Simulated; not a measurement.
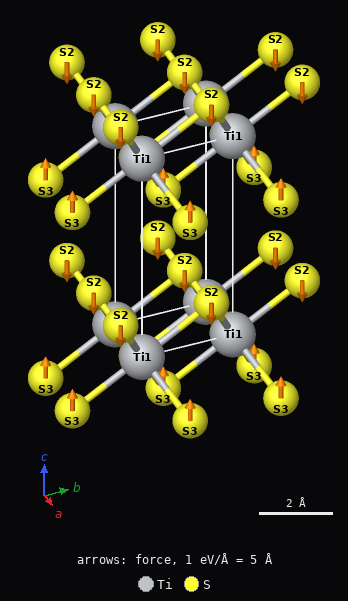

Starting geometry of solid TiS2 (set up in P-3m1) with the computed forces as orange arrows. A ball-and-stick model of the cell of the calculation, seen slightly off an axis.

These are results of an electronic-structure code, DFT PBE+D3(BJ), scalar-relativistic, plane waves, PAW, not measurements.

The input:
```yaml
crystal:
  lattice:
    - [3.4120005726, 0.0, 0.0]
    - [-1.7060002863, 2.9548791736, 0.0]
    - [0.0, 0.0, 5.695]
  atoms:
    - { symbol: Ti, position: [0.0, 0.0, 0.0] }
    - { symbol: S, position: [0.3333333333, 0.6666666667, 0.25] }
    - { symbol: S, position: [0.6666666667, 0.3333333333, 0.75] }
basis:
  ecutwfc: 420
kpoints:
  mp_grid: { grid: [12, 12, 8] }
hamiltonian:
  xc: pbe
  dispersion: d3bj
scf:
  occupations: { method: gaussian, width: 0.1 }
output:
  forces: true
  stress: true
  eigenvalues: true
relax:
  adjacent_minimum: "off"
  f_tol: 0.005
  max_steps: 80
  cell: { stress_tol: 0.05 }
```

Run as
```bash
dft run input.yaml --threads 4 --pin off --max-ram 10240MiB --backend cpu --events-out ev --progress --plain --runs-dir out
```

Q: Is this structure relaxed? If not, where do the atoms go?

A: It isn't relaxed: the largest force vector, on S atoms, is 0.13 eV/Å. Measured relative to the changing cell, the final displacements run against the starting forces (cosine between the two patterns −1.00). After 4 accepted moves (5 points after the start) the energy has fallen by 8.5 meV per atom. The largest force component goes from 0.13 to 0.00056 eV/Å. The pressure goes from −2.92 to 0.00 GPa. At 1 point the geometry stayed and the basis and grid were re-selected for the new cell (energy shift of 0.1 meV per atom at most each time). The largest moves relative to the cell, 0.048 Å, are those of S2 and S3. S3 goes along −c. Ti stays in place. The drawn cell changes as follows: a = b 3.412 → 3.359 Å (−1.6 %), c 5.695 → 5.524 Å (−3.0 %); the volume changes by −6.0 %. Near-neighbour distances that change, for instance: Ti1–S2 2.431 → 2.409 Å. The space group stays P-3m1 (No. 164).
